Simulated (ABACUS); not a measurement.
# Nb: 7 runs along one coordinate

System: Nb (Fm-3m, 1 atom in the cell).
Method: Kohn-Sham DFT of a periodic cell, PBE, PseudoDojo NC SR 0.4.1 PBE standard, no spin polarisation (ABACUS 3.10.1).

The 7 runs differ only in the geometry, by an even scaling of the cell at fixed fractional positions. The structure derives from an entry of the Crystallography Open Database.

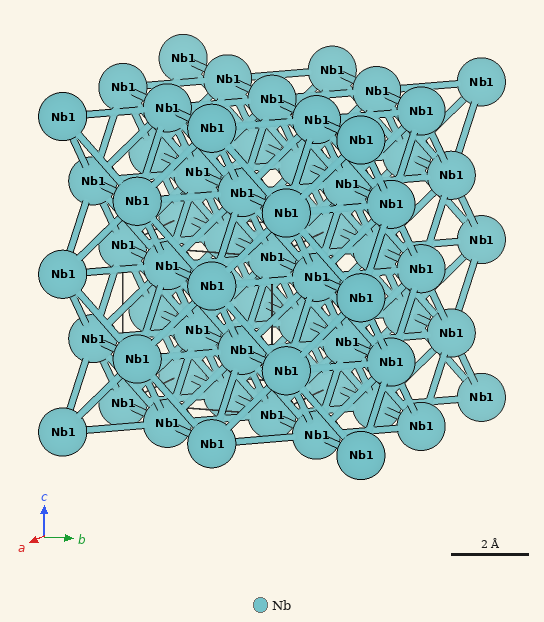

Figure 1. The structure of run 4 (ball-and-stick view of the cell 4 times as large as that of the calculation, set on its symmetry axes, repeated 2 × 2 × 2, seen slightly off an axis; atoms are numbered from 1 in the order of the input).

**Input file of run 4**
```
INPUT_PARAMETERS
suffix              Nb
calculation         scf
basis_type          lcao
pseudo_dir          ./
orbital_dir         ./
symmetry            1
dft_functional      pbe
ecutwfc             100
pseudo_rcut         10
nspin               1
nbands              11
ks_solver           genelpa
smearing_method     fd
smearing_sigma      0.00367493
scf_thr             1e-07
scf_nmax            100
mixing_type         broyden
mixing_beta         0.7
cal_force           1
cal_stress          1
out_mul             1
out_chg             1
out_pot             2
out_elf             1
```

**File STRU of run 4**
```
ATOMIC_SPECIES
Nb 92.9064 Nb.upf

NUMERICAL_ORBITAL
Nb_confined-atom_7au_3s2p2d1f.orb

LATTICE_CONSTANT
1.8897261246

LATTICE_VECTORS
0.0000000000 2.1150000000 2.1150000000
2.1150000000 0.0000000000 2.1150000000
2.1150000000 2.1150000000 0.0000000000

ATOMIC_POSITIONS
Direct

Nb
0.0
1
0.0000000000 0.0000000000 0.0000000000 1 1 1
```

**File KPT of run 4**
```
K_POINTS
0
Gamma
11 11 11 0 0 0
```

Command:
```bash
OMP_NUM_THREADS=1 mpirun -np 4 abacus > log
```

Run 5 differs from it as follows:
```diff
-out_chg             1
-out_pot             2
-out_elf             1
-0.0000000000 2.1150000000 2.1150000000
-2.1150000000 0.0000000000 2.1150000000
-2.1150000000 2.1150000000 0.0000000000
+0.0000000000 2.1290070307 2.1290070307
+2.1290070307 0.0000000000 2.1290070307
+2.1290070307 2.1290070307 0.0000000000
```

**Results, with one run withheld**

```tsv
run	volume per atom (Å³)	free energy per atom, from the lowest run given (meV)	pressure (GPa)
1	17.786	28.40	9.80
2	18.165	10.08	5.76
3	18.543	0.98	2.07
4	18.922	0.00	−1.26
5	19.300	?	?
6	19.679	19.95	−7.01
7	20.057	39.56	−9.48
```

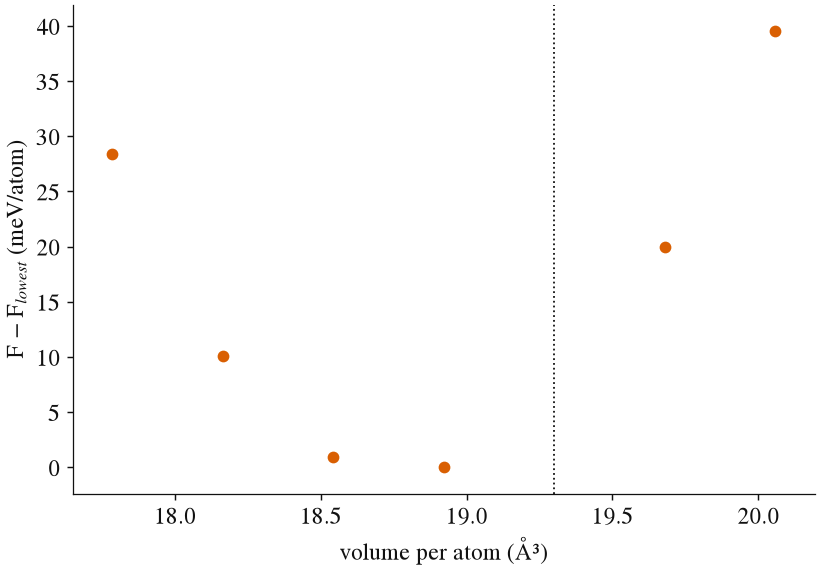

Figure 2. Free energy per atom of the runs given; the dotted line marks run 5.

Fit the runs given and predict run 5.

A cubic polynomial in V^(−2/3) (the Birch–Murnaghan form), fitted to the 6 runs given, misses them by at most 0.04 meV per atom. With x = V^(−2/3) − 0.14128 Å⁻², it reads F = −0.48388 − 588.4 x + 1.0749e+06 x² − 1.2686e+06 x³ (meV per atom). At run 5 it gives 6.55 meV per atom, and the run itself gives 6.61. The slope of the fit gives a pressure −dF/dV of −4.27 GPa there, and the run prints −4.28 GPa. The fit has its minimum at 18.777 Å³ per atom, where V d²F/dV² gives 163 GPa: the bulk modulus at this level, since symmetry fixes the shape and the positions.

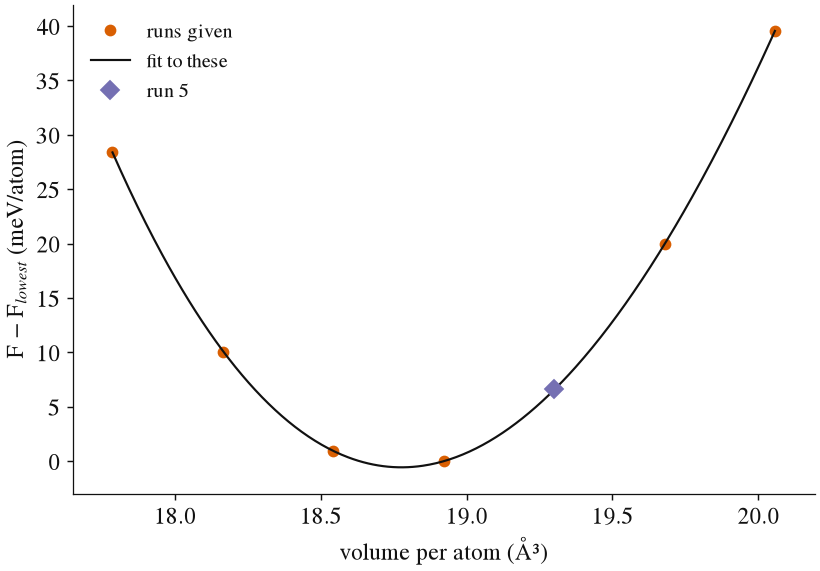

Figure 3. The fit and the withheld run.

**Some lines of the output (run 5)**
```
[...]
                          Volume (Bohr^3) = 130.244
                             Volume (A^3) = 19.3002
 E_Fermi        1.3009285518         17.7000409953
 E_Fermi        1.2453353790         16.9436570758
 E_Fermi        1.2481965074         16.9825847246
 E_Fermi        1.2472171242         16.9692595328
 E_Fermi        1.2472906685         16.9702601538
 E_Fermi        1.2472692120         16.9699682234
 E_KS(sigma->0) -124.5424057799      -1694.4863612354
 E_Fermi        1.2472691356         16.9699671834
 final etot is -1694.4924087 eV
 EFERMI = 16.969967183 eV
 TOTAL-PRESSURE: -42.763353 KBAR
 !FINAL_ETOT_IS -1694.4924087407894149 eV
```

Notes: Points of doubt noted for this run: home made orbitals.

Wall times: PBE single point, 2 s; PBE equation of state (6 runs), 1.9 to 2.4 s each. They ran on 4 MPI ranks of Intel Xeon Platinum 8581C (Emerald Rapids). Each time covers all that its run computed. The hosts were shared with other jobs, which can slow a run.
